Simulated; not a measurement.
```xyz
16
Lattice="7.9973 0.0000 0.0000 -3.9986 6.9259 0.0000 0.0000 0.0000 20.0811" Properties=species:S:1:pos:R:3 pbc="T T T"
Se    3.9986    0.0000    7.9999
Se    1.9993    3.4629    7.9999
Se    0.0000    0.0000    7.9999
Se   -1.9993    3.4629    7.9999
Zn   -1.9993    5.7715    8.8162
Zn    0.0000    2.3086    8.8162
Zn    1.9994    5.7715    8.8162
Zn    3.9987    2.3086    8.8162
Se    1.9994    5.7715   11.5324
Se    3.9987    2.3086   11.5324
Se   -1.9993    5.7715   11.5324
Se    0.0000    2.3086   11.5324
Zn    0.0000    4.6173   10.7930
Zn    1.9993    1.1543   10.7930
Zn    3.9986    4.6173   10.7930
Zn    5.9979    1.1543   10.7930
```

All numbers below come from an electronic-structure code, DFT PBE+D3(BJ), scalar-relativistic, plane waves, PAW.

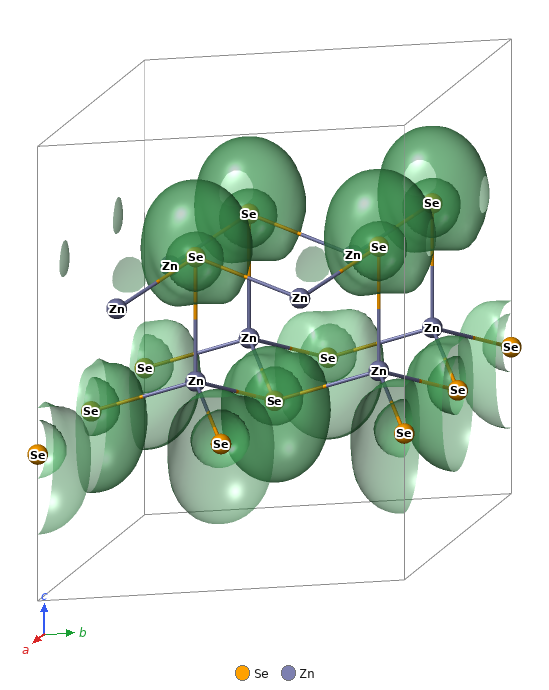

ZnSe (slab). Isosurface of the ELF at 0.7 (green), seen at an oblique angle. Only the valence region is drawn (cores and ρ < 0.01 e/Å³ removed). Sticks mark near contacts.

### What do the ELF domains correspond to?

At this value the surface marks out eight regions wrapped around Se (the valence shell of each), counted in one cell of 16 atoms. Counts are for one cell; the picture repeats the cell along the surface. Along the contacts the grid gives the following. Zn–Se (2.42 Å): the ELF is about 0.60 at the midpoint. Zn–Se (2.72 Å): the ELF is about 0.40 at the midpoint and 0.15 at its lowest between the atoms.

### Does the calculation make it a metal, or give it a gap?

It is gapped, with a Kohn–Sham gap of 1.3 eV on the k-point mesh, an upper bound to the gap of this method.

Run time: a run of the PBE+D3(BJ) relaxation behind this (16 atoms in its input) took 11 min of wall time on 4 threads of Intel Xeon at 2.5 GHz (Skylake/Cascade Lake), with a peak memory of 1.8 GiB. Launch command: `dft run input.yaml --threads 4 --pin off --max-ram 10240MiB --backend cpu --events-out ev --progress --plain --runs-dir out`. The host was shared, and the program was a development build.
